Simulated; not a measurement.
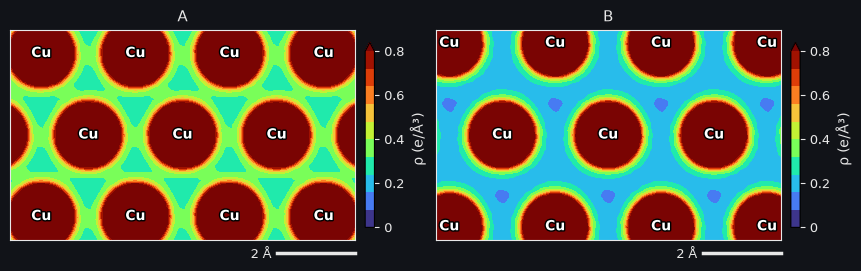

Cu. The valence charge density (pseudo) of two cells that differ in size and shape, on the (001) plane of each (indices in the axes of the calculation cell), at one length scale and on one colour scale; one has 11.0 and the other 12.8 Å³ an atom.

Space group P6₃/mmc; a cell that goes back to a database of computed crystals (as listed there, or changed since), not necessarily the ambient phase; computed without spin polarisation.

Level of theory: DFT r2SCAN, scalar-relativistic, plane waves, PAW.

Question: Which panel shows the smaller cell, and what does the compression change?

Answer: Panel A is the smaller cell, by 14 % in volume. From the larger cell to the smaller, one Cu–Cu contact goes from 2.74 to 2.43 Å, and the density at its midpoint from 0.21 to 0.35 e/Å³; the pressure goes from −12 to 9 GPa.

Timing: of two timed runs behind this (r2SCAN single point; inputs of 2 atoms), the shorter needed 25 s of wall time and the longer 30 s, on one thread of Intel Xeon at 2.7 GHz. The hosts were shared, and the program was a development build.
